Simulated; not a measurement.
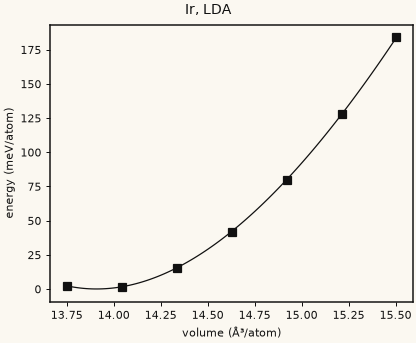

The figure shows the energy against volume for Ir, space group P6_3/mmc (No. 194).

The given structure:
```xyz
2
Lattice="2.7514 0.0000 0.0000 -1.3757 2.3828 0.0000 0.0000 0.0000 4.4623" Properties=species:S:1:pos:R:3 pbc="T T T"
Ir    0.0000    1.5885    1.1156
Ir    1.3757    0.7943    3.3467
```

How it was computed, with an electronic-structure code: all-electron LAPW DFT, no spin polarisation; energies at scaled volumes of the given cell, shape and fractions fixed, counted from the fit's minimum, third-order Birch-Murnaghan fit. Level: LDA.

k mesh 11×11×6; occupations Fermi–Dirac; smearing width 0.05 eV; potentials all electron LAPW, scalar relativistic; program settings basis error eV/atom 0.001.

This calculation gives: equilibrium volume 13.91 Å³/atom and bulk modulus 401 GPa.

Now the level changes from LDA to PBEsol. How do these quantities change?

The equilibrium volume rises from 13.91 to 14.12 Å³/atom (+1.5 %) and the bulk modulus falls from 401 to 383 GPa (−4.5 %).

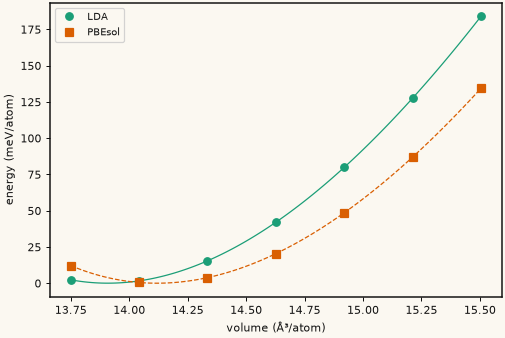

The two results together.

For both, limits of the calculation: the atomic fractions, and in a volume scan the shape, are frozen while scaling, which makes layered, chain and framework solids too stiff.

V0 and the bulk modulus come from third-order Birch–Murnaghan fits.

Wall times with 2 atoms in the input: LDA equation of state, 3.9 min; PBEsol equation of state, 4.3 min. They ran on one thread of Intel Xeon at 2.7 GHz. Each time covers all that its run computed. The hosts were shared with other jobs. The program was a development build.
